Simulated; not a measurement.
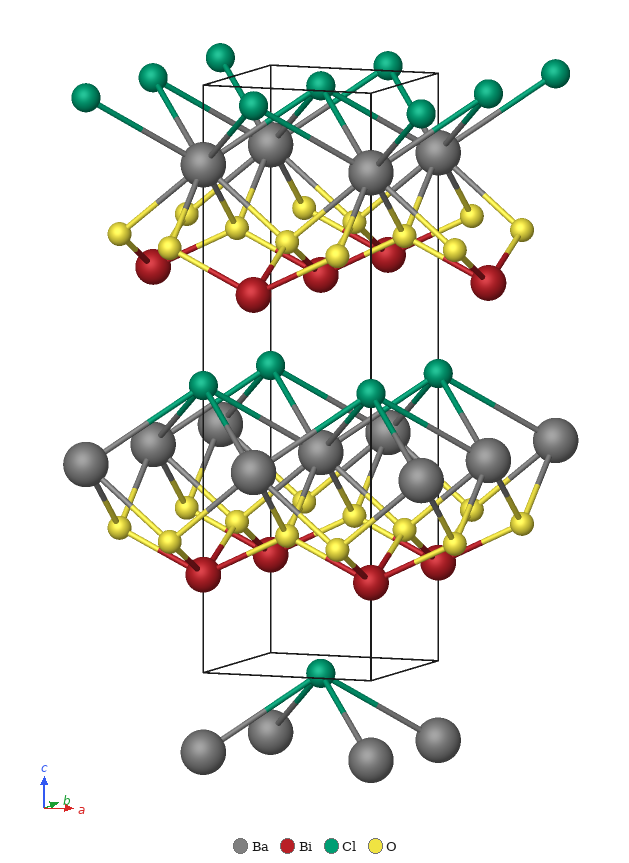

The image is a ball-and-stick drawing of a crystal, viewed slightly off an axis. Lines trace the edges of the conventional unit cell. The bonded neighbours beyond the faces are included.

BaBiClO$_{2}$, space group I4mm (No. 107), a = 4.008 Å, b = 4.008 Å, c = 13.133 Å, α = 90.00°, β = 90.00°, γ = 90.00°. The model was built from a structure listed in the Materials Project. Earlier steps of the study, as a rule a relaxation of our own, may have changed the cell and positions, so they can lie some per cent off the listed ones. It went into a calculation with the program.

This one geometry was computed with an electronic-structure code (DFT, plane waves, PAW) at six levels of theory: LDA, dielectric-dependent PBE0 (fraction 1/eps_inf of PBE), PBE with spin-orbit coupling, r2SCAN, PBE0 and PBE.

Q: Which level gives the highest pressure at this volume, and what does that say about its equilibrium volume?

A: Highest: PBE with spin-orbit coupling (3.3 GPa) and PBE (3.1 GPa), which points to the largest equilibrium volume. Lowest, with the smallest volume: LDA (-2.9 GPa). Levels within 0.5 GPa of each other can't be told apart.

Q: How does the band gap change with the level of theory?

A: PBE with spin-orbit coupling: a gap of 1.65 eV, indirect; LDA: a gap of 1.69 eV, indirect; PBE: a gap of 1.81 eV, indirect; r2SCAN: a gap of 2.22 eV, indirect; dielectric-dependent PBE0 (fraction 1/eps_inf of PBE): a gap of 3.41 eV, indirect; PBE0: a gap of 3.69 eV, indirect.

Q: Collect the results in a table.

A:
| level | cutoff (eV) | k-mesh of the run's cell | gap (eV) | pressure (GPa) |
| --- | --- | --- | --- | --- |
| LDA | 420 | 10×10×10 | 1.69 | -2.9 |
| dielectric-dependent PBE0 (fraction 1/eps_inf of PBE) | 420 | 6×6×6 | 3.41 | 0.8 |
| PBE with spin-orbit coupling | 420 | 10×10×10 | 1.65 | 3.3 |
| r2SCAN | 500 | 10×10×10 | 2.22 | 1.1 |
| PBE0 | 420 | 6×6×6 | 3.69 | 0.4 |
| PBE | 420 | 10×10×10 | 1.81 | 3.1 |

Gaps are taken on the k-mesh, the band path or extra points of each run.

Cost: 6 timed runs behind this (inputs of 5 atoms) took 10 s to 5.3 min of wall time each (median 41 s), on 4 threads of Arm Neoverse V1. For example: LDA single point, 10 s; PBE band structure, 12 s; r2SCAN single point, 19 s; PBE0 single point, 5.2 min. Launch command: `dft run input.yaml --threads 4 --pin off --max-ram 5529MiB --backend cpu --events-out ev --progress --plain --runs-dir out`. Each time covers all that its run computed. The hosts were shared, and the program was a development build.
